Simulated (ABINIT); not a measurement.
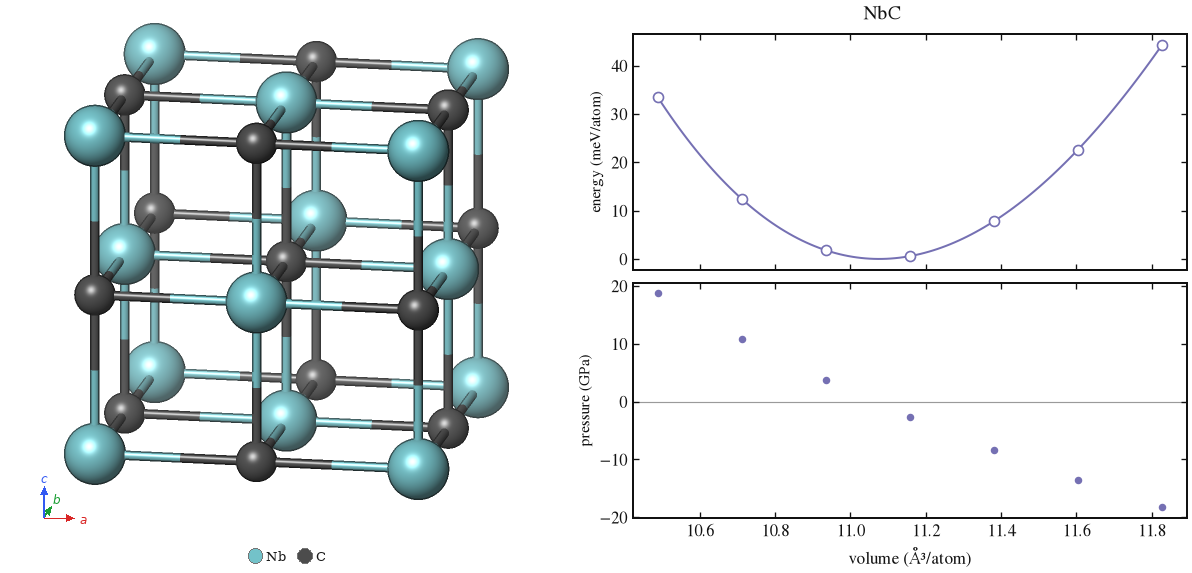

The figure shows the energy and pressure against volume for NbC, space group Fm-3m (No. 225). The conventional cell is drawn beside the plot.

Cell as given: a = 3.160 Å, b = 3.160 Å, c = 3.160 Å, α = 60.00°, β = 60.00°, γ = 60.00°; 2 atoms.

Method: plane-wave DFT, no spin polarisation; energies at scaled volumes of the given cell, shape and fractions fixed, counted from the fit's minimum, third-order Birch-Murnaghan fit (ABINIT 10.8.3). Level: PBE with D3.

| setting | value |
| --- | --- |
| k mesh | 10×10×10 |
| occupations | Fermi–Dirac |
| smearing width | 0.05 eV |
| potentials | JTH PAW PBE v2.0 |
| wave cutoff | 544.2 eV |
| program settings | ecut fine grid 1088.46 eV |

How stiff is the solid, and where is its volume at rest?

Answer. A third-order Birch–Murnaghan fit gives V0 = 11.08 Å³/atom, B0 = 312 GPa and B′ = 4.2.

What does the pressure do across the range?

Answer. It falls from 18.73 GPa at volume 10.49 Å³/atom to −18.26 GPa at 11.83 Å³/atom, and changes sign near 11.06 Å³/atom.

Keep in mind: pressures at fixed basis lie under the slope of the energies.

The computed values:

```
volume (Å³/atom)  energy (meV/atom)  pressure (GPa)
           10.49              33.49           18.73
           10.71              12.42           10.84
           10.93               1.78            3.74
           11.16               0.64           -2.66
           11.38               7.75           -8.41
           11.60              22.59          -13.60
           11.83              44.25          -18.26
```

Timing: the PBE+D3 equation of state behind this (2 atoms in its input) took 75 s on one thread of Arm Neoverse V2. The command was `abinit run.abi > log 2>&1`. The host was shared with other jobs, which can slow a run.
